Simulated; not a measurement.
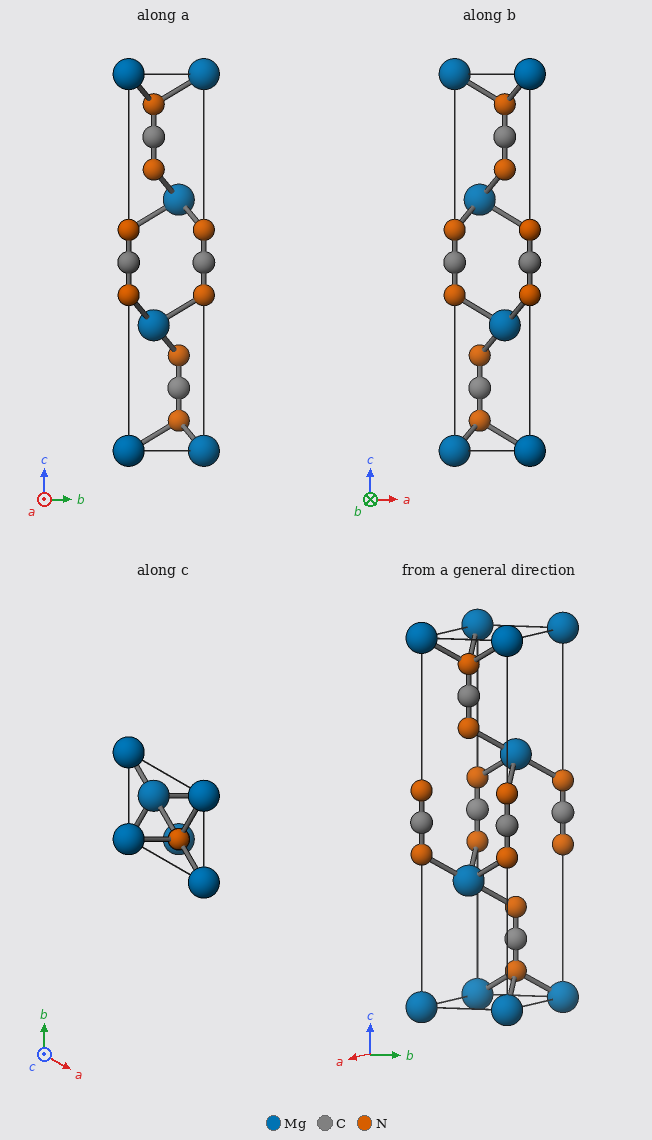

Ball-and-stick representation of a periodic structure, projected along the a axis, along the b axis, along the c axis and from a general direction. The edges of the conventional unit cell are marked.

Cell: a = 3.18 Å, b = 3.18 Å, c = 13.79 Å, α = 90.00°, β = 90.00°, γ = 120.00°.

Pairs joined by sticks: C–N up to 1.71 Å, Mg–N up to 2.70 Å (cut-off distances).

**Formula?**

MgCN2. The cell holds 3 Mg, 3 C, 6 N, counting shared atoms by their share.

**Lattice type?**

Rhombohedral (trigonal R) lattice; the crystal system is trigonal.

**What space-group symmetry does the structure have?**

R-3m (No. 166), with Mg on 3a, C on 3b and N on 6c.

**Which known structure type is this?**

Delafossite (3R) type.

**Which atoms are bonded to N?**

Each N has three Mg and one C in a distorted tetrahedral arrangement (about 2.1 Å to Mg, 1.2 Å to C).

**What kind of network do the bonds form?**

The bonds build a three-dimensional framework.

It derives from a structure listed in the Materials Project. The cell was then strained or its atoms displaced on purpose. It went into a calculation with the program.

At this level of theory the cell isn't at rest (compressed, at 16 GPa and force components up to 2.7 eV/Å), so its distances can differ from those at equilibrium, the more so the softer the solid.

The PBEsol single point behind this (4 atoms in its input) took 3.3 s (wall time) on one thread (processor not recorded). The program was a development build.
